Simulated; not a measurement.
# SrCoO3: relaxation

The task, for SrCoO3: relax the crystal.

Computed with an electronic-structure code (DFT PBE+U+D3(BJ), scalar-relativistic, plane waves, PAW, unless a step's input says otherwise).

**The experiment to reproduce.**

“Control of Oxygen Vacancy Ordering in Brownmillerite Thin Films via Ionic Liquid Gating”, 2022, pmc:9047007 quotes, for a bulk crystal of SrCoO3: lattice constant a 3.836 Å.

How close the calculation comes is told below.

## 1. The system as given

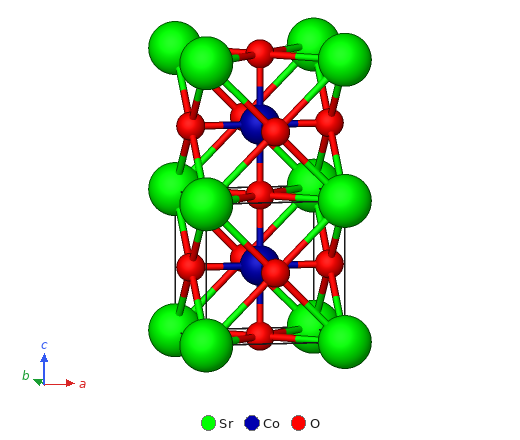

The starting structure, seen slightly off an axis (strontium green, cobalt blue, oxygen red). 1×1×2 cells are drawn. Atoms on the faces are drawn again on the opposite ones.

As a file:

```cif
data_structure
_symmetry_space_group_name_H-M 'P 1'
_symmetry_Int_Tables_number 1
_cell_length_a 3.8289
_cell_length_b 3.8289
_cell_length_c 3.8289
_cell_angle_alpha 90.000
_cell_angle_beta 90.000
_cell_angle_gamma 90.000
_cell_volume 56.13
loop_
_atom_site_label
_atom_site_type_symbol
_atom_site_fract_x
_atom_site_fract_y
_atom_site_fract_z
_atom_site_occupancy
Sr1 Sr 0.00000 0.00000 0.00000 1
Co1 Co 0.50000 0.50000 0.50000 1
O1 O 0.50000 0.50000 0.00000 1
O2 O 0.00000 0.50000 0.50000 1
O3 O 0.50000 0.00000 0.50000 1
```

The structure comes from the Crystallography Open Database.

## 2. Probe: one point at the start

Input file input.yaml:

```yaml
crystal:
  lattice:
    - [3.8289, 0.0, 0.0]
    - [0.0, 3.8289, 0.0]
    - [0.0, 0.0, 3.8289]
  atoms:
    - { symbol: Sr, position: [0.0, 0.0, 0.0] }
    - { symbol: Co, position: [0.5, 0.5, 0.5], spin: 1.0 }
    - { symbol: O, position: [0.5, 0.5, 0.0] }
    - { symbol: O, position: [0.0, 0.5, 0.5] }
    - { symbol: O, position: [0.5, 0.0, 0.5] }
basis:
  ecutwfc: 420
kpoints:
  mp_grid: { grid: [6, 6, 6] }
hamiltonian:
  xc: pbe
  dispersion: d3bj
  hubbard: { sites: [{ species: Co, l: d, u_eff: 3.32 }] }
scf:
  occupations: { method: gaussian, width: 0.1 }
  lower_state_search: "off"
output:
  forces: true
  stress: true
  eigenvalues: true
  populations: true
magnetization:
  spin_polarized: true
```

Launch:

```
$ dft run input.yaml --threads 2 --pin off --max-ram 5120MiB --backend cpu --events-out ev --progress --plain --runs-dir out
```

Standard output:

```text
[... 81 lines left out ...]
SCF 1 converged in 43 iterations: F = -10372.355787 eV  dr2 = 2.59e-8
SCF converged after 43 iterations
Magnetization: 3.0838 μB (24.0419 up, 20.9581 down)
Absolute magnetization: 3.1833 μB (∫|ρ↑−ρ↓|, with the PAW one-centre terms)
Spin contamination: 0.1059 ħ² per cell (⟨S²⟩ above its minimum at these occupations)
Per-site moments (μB) at R_I (Å): [(0.010997325506410516, 1.1168194762251336), (2.291771804670859, 0.789710625), (0.18338997562967996, 0.789710625), (0.18338997562968076, 0.789710625), (0.1833899756296799, 0.789710625)]
Free energy (F): -10372.355787 eV
Harris-Foulkes:  -10372.355787 eV  (|F-HF|=1.63e-8)
Internal energy: -10372.338253 eV  (E = F + TS)
E sigma→0 (E₀):  -10372.347020 eV
Entropy (-TS):   -0.017534 eV (-3.507 meV/atom)
Fermi energy:    10.563962 eV
--- Per-component energies (eV) ---
  E_band       = -407.787813
  E_kinetic    = 1217.306644
  E_local      = -5358.483546  (includes V_loc(G=0)·N_el)
  E_nonlocal   = 794.574269
  E_hartree    = 2107.473954
  E_xc         = -553.797252
  E_vxc        = -649.909138  (∫ρ·V_xc dr)
  E_hubbard    = 2.326753  (on-site DFT+U / exact-exchange correction)
  E_vhub       = -7.151110  (the Hubbard potential's part of the band-sum identity)
  E_paw        = -4675.015043  (= ΣΔE_a)
  E_vpaw       = -619.087182  (= ΣTr[D̂ρ^β])
  E_aug_tail   = 0.007271  (compensation charges beyond the density's cutoff)
  E_ewald      = -3905.640205
  E_disp       = -1.091098  (pairwise vdW)
  E_smearing   = -0.017534  (= −TS)
  E_closure    = -0.000000  (closes the sum)
  Σ components = -10372.355787   (vs F -10372.355787, Δ=0.00e0)
--- Forces (eV/Å), atoms counted from 1 ---
  atom   1  Sr     0.00000000    -0.00000000    -0.00000000
  atom   2  Co     0.00000000    -0.00000000     0.00000000
  atom   3  O      0.00000000    -0.00000000     0.00000000
  atom   4  O      0.00000000    -0.00000000     0.00000000
  atom   5  O      0.00000000     0.00000000     0.00000000
  max |Σ_I F_I| component: 1.14e-28 eV/Å
--- Stress (GPa, compression-positive) ---
        0.318169       0.000000       0.000000
        0.000000       0.318169       0.000000
       -0.000000       0.000000       0.318169
  P = ⅓ Tr σ = 0.3182 GPa (3.182 kbar)
--- Band table (eV; the first three rows and the last of 40) ---
  k-point 0 ↑: bands = ["-87.2807", "-50.4690", "-50.4690", "-50.4690", "-22.1388", "-8.0280", "-6.5712", "-6.5712", "-4.1503", "-4.1503", "-4.1503", "5.4008", "5.4008", "5.4008", "6.1679", "6.1679", "6.1679", "6.8749", "6.8749", "8.7978", "8.7978", "8.7978", "9.5868", "9.5868", "9.5868", "15.9331", "15.9331", "16.9455"]
  k-point 1 ↑: bands = ["-87.2808", "-50.4692", "-50.4690", "-50.4690", "-22.1308", "-8.0162", "-6.6573", "-6.5600", "-4.1329", "-4.1329", "-3.9892", "5.0527", "5.2356", "5.2356", "5.4056", "6.2300", "6.2300", "6.8752", "7.5651", "8.5709", "8.8314", "8.8314", "9.5428", "9.5428", "9.6223", "16.4003", "16.4067", "17.5861"]
  k-point 2 ↑: bands = ["-87.2808", "-50.4696", "-50.4690", "-50.4690", "-22.1148", "-8.0371", "-6.7274", "-6.5374", "-4.0975", "-4.0975", "-3.7183", "3.9276", "4.9919", "4.9919", "5.4155", "6.2432", "6.2432", "6.8764", "7.6023", "8.1737", "8.9574", "8.9574", "9.4430", "9.4430", "9.9850", "17.3600", "17.4846", "18.7564"]
  k-point 19 ↓: bands = ["-84.3159", "-47.5807", "-47.5807", "-47.5807", "-22.0450", "-6.3552", "-6.3552", "-6.3552", "-4.4457", "-4.4457", "-4.4457", "3.7668", "5.8954", "5.8954", "6.2907", "6.2907", "6.2907", "10.4567", "10.4567", "10.4567", "11.0868", "11.0868", "11.0868", "15.0245", "15.0245", "17.6300", "17.6300", "17.6300"]
Occupation matrices written to <dir>
--- Löwdin populations: 5 sites ---
  site symbol       q [e]    m [muB]
     0     Sr      8.2899     0.0101
     1     Co     15.6666     2.2666
     2      O      6.8962     0.2648
     3      O      6.8962     0.2648
     4      O      6.8962     0.2648
  spilling = 0.007887 (of n_electrons = 45.000000)
```

It took 19 s on 2 threads of Arm Neoverse V1, shared host; peak memory 0.47 GiB.

Per atom:

```csv
atom,moment in the atom's sphere (μB),Löwdin electrons
Sr1,0.01,8.29
Co2,2.29,15.67
O3,0.18,6.90
O4,0.18,6.90
O5,0.18,6.90
```

The Löwdin counts miss 0.35 of the 45 electrons, which the atomic orbitals do not span, so they are no charges.

Read-out: pressure 0.3 GPa, largest force 0.00 eV/Å, gap on this mesh none (metal). By this gap the next run takes a mesh of 8×8×8.

[end of part 1 of 2]
